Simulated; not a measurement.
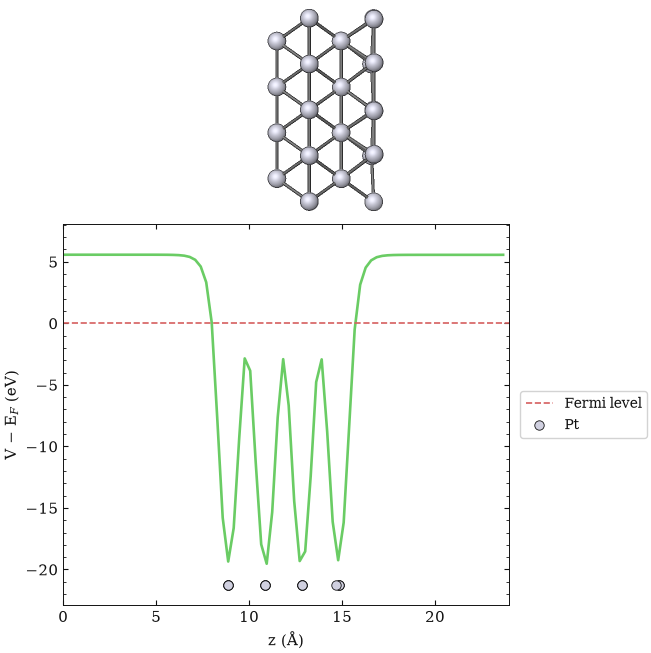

Plane-averaged electrostatic potential energy of an electron across the slab; circles at the bottom mark the heights of the atoms. The structure is drawn too.

System: a (100) slab cut from Pt (Fm-3m), 16 atoms in the cell, the slab at its places in the relaxed adsorbed structure; a = 5.61 Å, b = 5.61 Å, c = 23.96 Å, α = 90.00°, β = 90.00°, γ = 90.00°.

DFT PBE, scalar-relativistic, plane waves, PAW, no spin polarisation, 4×4×1 k mesh, 420 eV cutoff.

### What is the work function?

The work function is 5.57 eV on the top face and 5.58 eV on the bottom face. The two vacuum levels nearly agree, so the slab has next to no dipole along its normal.

### How thick are slab and vacuum?

The outermost atoms are 6.0 Å apart, which leaves 18.0 Å of vacuum in a cell 24.0 Å high.

The atoms aren't at rest in this cell (largest force 0.9 eV/Å), so the relaxed material can differ. Spin-orbit coupling is left out, which matters for Pt.

The PBE single point behind this (16 atoms in its input) took 17 s on 4 threads of Intel Xeon 6975P-C (Granite Rapids), with a peak memory of 2.7 GiB. The host was shared, and the program was a development build.
